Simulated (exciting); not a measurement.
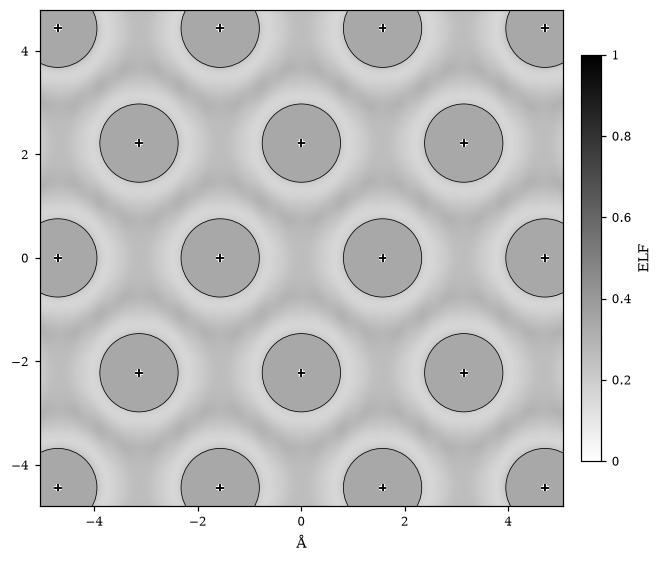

The electron localisation function on a plane through atoms (crosses mark nuclei in the plane; grey discs cover the cores).

Computed with exciting, Kohn-Sham DFT of a periodic cell, LDA, all-electron LAPW+lo, shipped species files.

Candidates:
A. Zn, a = 3.14 Å, b = 3.14 Å, c = 3.14 Å, α = 90.00°, β = 90.00°, γ = 90.00°. Space group Im-3m; a cell that goes back to a database of computed crystals (as listed there, or changed since), not necessarily the ambient phase.
B. As, a = 3.76 Å, b = 3.76 Å, c = 10.54 Å, α = 90.00°, β = 90.00°, γ = 120.00°. Space group R-3m.
C. TaN, a = 2.94 Å, b = 2.94 Å, c = 2.88 Å, α = 90.00°, β = 90.00°, γ = 120.00°. Space group P-6m2.

Q: Which system is this?

A: Candidate A: Zn on the (110) plane of the conventional cell, which holds Zn. Zn–Zn (2.72 Å): the ELF is about 0.30 at the midpoint (no shared electron pair shows on this line).

Timing: 3 timed runs behind this (LDA single point) took 40 to 98 s of wall time each, on one thread of various Arm Neoverse and Intel Xeon processors. Launch command: `OMP_NUM_THREADS=1 exciting_smp`. The hosts were shared, so the times are rough.
